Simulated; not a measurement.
Start from this file.

```xyz
8
Lattice="3.1807 0.0000 0.0000 0.0000 3.1807 0.0000 0.0000 0.0000 24.8719" Properties=species:S:1:pos:R:3 pbc="T T T"
N     0.0000    1.5904    8.4601
Ga    1.5904    1.5904    9.5847
N     1.5904    0.0000   10.7093
Ga    0.0000    0.0000   11.8338
N     0.0000    1.5904   12.9803
Ga    1.5904    1.5904   14.0859
N     1.5904    0.0000   15.2330
Ga    0.0000    0.0000   16.4118
```

Give a crystallographic description of this input.

Answer. The material is GaN. Atoms per cell: 8 (4 Ga, 4 N). The coordination, counted out to bonding distance, is Ga 2 to 4 (mean 3.5) and N 2 to 4 (mean 3.5). The contacts within bonding distance build GaN layers parallel to (001).

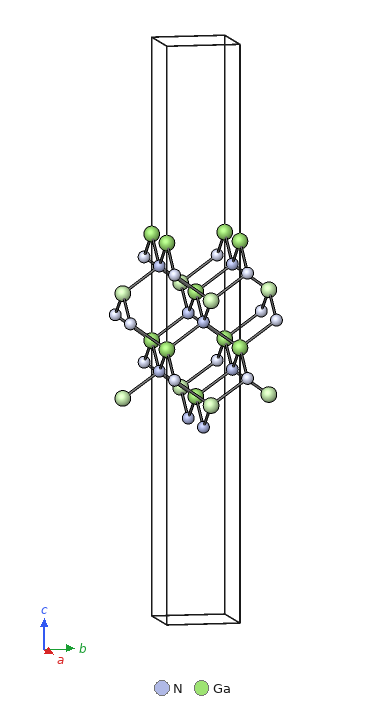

Drawn in the ball-and-stick manner and seen slightly off an axis. The parallelepiped is the simulation cell. Neighbours across the faces are drawn wherever a bond reaches them, in fainter colours. Colours: gallium green, nitrogen light blue.

The model was built from a structure based on an entry of the Materials Project, from which, or from its relaxed cell, a slab was cut. The atoms were relaxed in a fixed cell with DFT PBEsol, scalar-relativistic, plane waves, PAW, but for four held in place.

Some atoms or directions were held in place while the rest relaxed, and force components of up to 1.8 eV/Å remain.

Cost: a run of the PBEsol relaxation behind this (8 atoms in its input) needed 28 s of wall time on 2 threads of Intel Xeon 6975P-C (Granite Rapids), with a peak memory of 0.65 GiB. Command: `dft run input.yaml --threads 2 --pin off --max-ram 5120MiB --backend cpu --events-out ev --progress --plain --runs-dir out`. The host was shared, so the time is rough. The program was a development build.
